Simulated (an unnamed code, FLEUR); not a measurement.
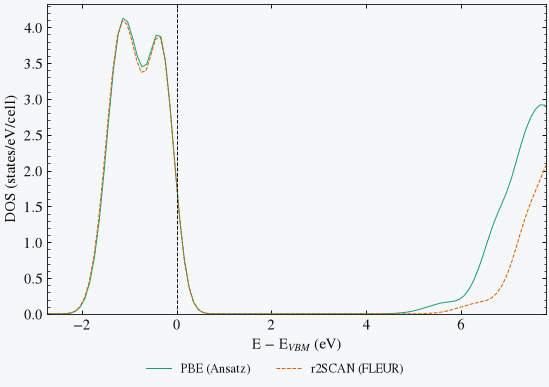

Total densities of states of CsCl-type KCl, space group Pm-3m (No. 221), 2 atoms in the cell (cubic a = 3.839 Å), by two methods on the same cell. The DOS curves are built from the levels of the k mesh with Gaussians 0.55 eV wide, which also blur the band edges; ripples of that width can come from the mesh. Each is counted from its own valence-band top.

Q: How do the methods compare?

A: PBE (unnamed code) gives a gap of 4.80 eV and r2SCAN (FLEUR) gives a gap of 5.52 eV.

Settings. PBE (unnamed code): unnamed-code PAW, no spin polarisation, no spin-orbit coupling, 7×7×7 k mesh, 420 eV cutoff, Fermi-Dirac smearing of 0.05 eV (unnamed code). r2SCAN (FLEUR): all-electron, no spin polarisation, no spin-orbit coupling, 7×7×7 k mesh, Fermi-Dirac smearing of 0.05 eV (FLEUR MaX-R8.1 (later development tree)).

Gaps are the smallest over all k points computed. The two runs differ in program as well. LDA, GGA and most meta-GGA functionals understate gaps. The usual form of KCl is rocksalt. r2SCAN (FLEUR): the meta-GGA is that of a development version, with a GGA for the radial functions and cores and without core tails.

Wall time with 2 atoms in the input: PBE band structure in the unnamed code, 0.5 s on 2 threads of AMD EPYC 9R45 (Zen 5). Time covers all that its run computed. The hosts were shared with other jobs. The unnamed code was a development build.
